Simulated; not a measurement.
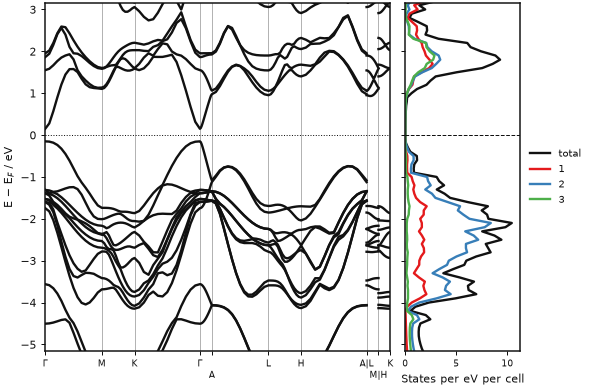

Band structure and density of states. Energies are counted from the Fermi level. The partial curves are projected on Löwdin-orthogonalised atomic shells.

System: InSe, space group P-6m2, 8 atoms in the cell.

Method: DFT PBE+D3(BJ), scalar-relativistic, plane waves, PAW, no spin polarisation, 12×12×2 k mesh, 420 eV cutoff, Gaussian smearing of 0.01 eV.

**The numbered curves are projections. Which is which? The candidates: In 5p, In 5s, Se 4p.**

1 is In 5p; 2 is Se 4p; 3 is In 5s.

**Is there a gap? Give its size, its kind and where the band edges lie.**

The bands leave a gap. The gap along this path is 0.30 eV and direct: both edges lie at Γ.

The PBE+D3(BJ) single point behind this (8 atoms in its input) took 90 s of wall time on 2 threads of Intel Xeon 6975P-C (Granite Rapids), with a peak memory of 1.5 GiB. The host was shared, and the program was a development build.
